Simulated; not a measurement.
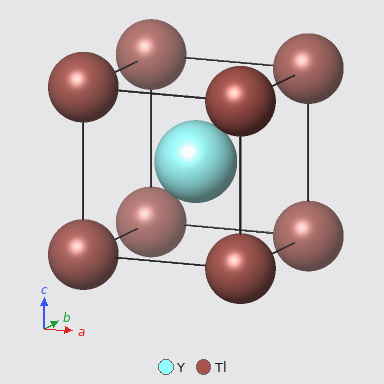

The figure gives a spheres-only picture of the atoms, viewed slightly off an axis. Lines trace the edges of the conventional unit cell. Cell: a = 3.80 Å, b = 3.80 Å, c = 3.80 Å, α = 90.00°, β = 90.00°, γ = 90.00°.

The structure was taken from a structure as deposited in the Crystallography Open Database. Earlier steps of the study may have refined or changed the cell and positions. It went into a calculation with the program.

**In words:**

This is YTl. The atoms follow space group Pm-3m (No. 221); the Bravais lattice is primitive cubic. Structure type: caesium chloride (CsCl, B2) type. With Z = 1, the cell contains 1 Y, 1 Tl. The Y atoms are each bonded to eight Tl in a cubic arrangement at about 3.3 Å. The coordination shell of Tl holds eight Y in a cubic arrangement at about 3.3 Å.

Method used: DFT r2SCAN, scalar-relativistic, plane waves, PAW. It ran with 500 eV cutoff, 12×12×12 k-mesh, Gaussian smearing of 0.1 eV, no spin polarisation.

**Does it come out as a metal, or with a gap?**

No gap: in this calculation bands cross the Fermi level.

**List the Bader charges.**

Y +1.48 e; Tl -1.48 e.

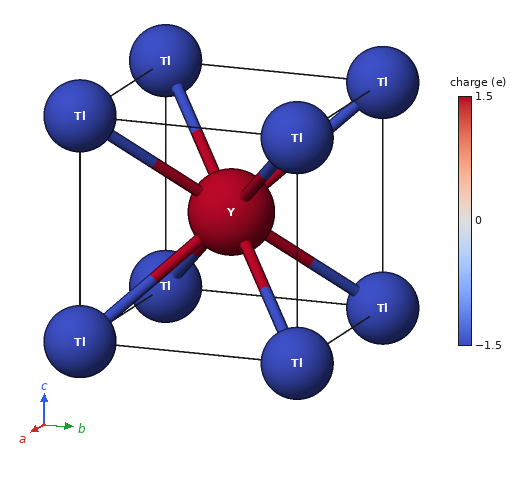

The atoms coloured by those charges. The run's cell of 2 atoms is drawn.

**Is the geometry at rest?**

No. All forces vanish to within 0.01 eV/Å. The pressure is -1.0 GPa, so the cell would contract.

Time and hardware: the r2SCAN single point behind this (2 atoms in its input) took 37 s of wall time on one thread of Arm Neoverse V1, with a peak memory of 0.49 GiB. The command was `dft run input.yaml --threads 1 --pin off --max-ram 2560MiB --backend cpu --events-out ev --progress --plain --runs-dir out`. The host was shared with other jobs. The program was a development build.
